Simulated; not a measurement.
```xyz
3
Lattice="3.6914 0.0000 0.0000 -1.8457 3.1968 0.0000 0.0000 0.0000 6.0411" Properties=species:S:1:pos:R:3 pbc="T T T"
Zr    0.0000    0.0000    0.0000
S     1.8457    1.0656    4.6038
S     0.0000    2.1312    1.4372
```

Space group P-3m1. The cell comes from a database of computed structures, not from a measurement.

All numbers below come from DFT PBE, scalar-relativistic, plane waves, PAW.

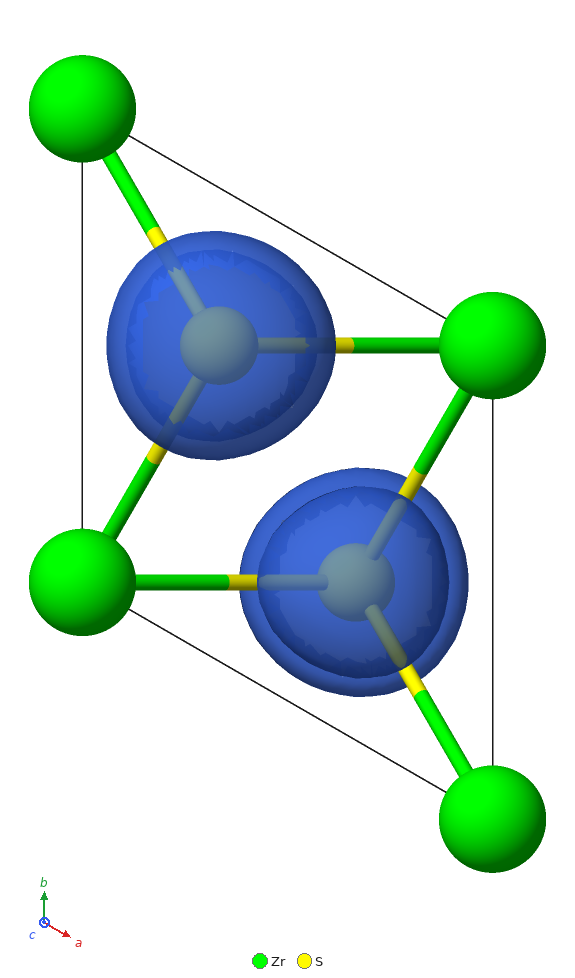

ZrS2. Where the hole sits when 0.25 electron is taken from the 3-atom cell of the calculation (uniform compensating background, atoms fixed); the change of density for each carrier, counted positive where the carrier is: blue surfaces at +0.03, none at −0.03 1/Å³, in the conventional cell seen along the c axis (the regions close to the nuclei are left out). Cores are masked to 1.0 Å (Zr) and 0.7 Å (S).

The plotted fields are those of the smooth pseudo-waves, so they aren't physical inside the PAW spheres.

Where does the doped charge go?

Summed over atomic cells sized by the Bader volumes, the hole divides as S about 90 % and Zr about 10 %; these cells fill 20 % (Zr) and 80 % (S) of the volume.
- Over the whole cell, outside the cores, it is densest at the edge of the masked core of S.
- The counter-flow of charge adds up to under 0.1 e for each carrier.
- These are shares of the net change, screening included; the states that take the carrier can be more concentrated.
- This is very heavy doping, far beyond the dilute limit.

Timing: of two timed runs behind this (inputs of 3 atoms), the shorter took 19 s of wall time and the longer 26 s, on 2 threads of Intel Xeon Platinum 8259CL (Skylake/Cascade Lake). Launch command: `dft run input.yaml --threads 2 --pin off --max-ram 4096MiB --backend cpu --events-out ev --progress --plain --runs-dir out`. The hosts were shared, and the program was a development build.
